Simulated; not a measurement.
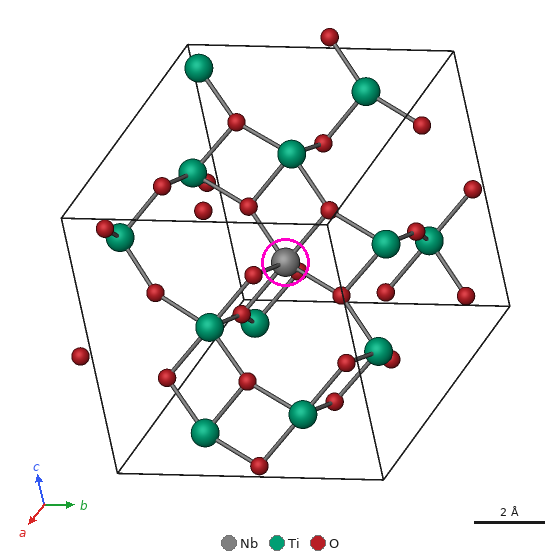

View from a general direction, drawn as a ball-and-stick model. The outline marks the supercell. The host is TiO2, in a cell of 30 sites, and the cell carries a charge of +1. A ring marks the defect's site.

How does this supercell depart from the perfect host?

Answer. Niobium on a titanium site (a substitutional impurity). It is bonded to six O at about 2.0 Å. Some metal-metal contacts may not be counted.

The atoms were relaxed in the host's cell with the program, DFT PBE, scalar-relativistic, plane waves, PAW.

The PBE relaxation behind this (30 atoms in its input) needed 16 s (wall time) on 8 threads of Arm Neoverse V1, with a peak memory of 1.1 GiB. The machine was shared, and the program was a development build.
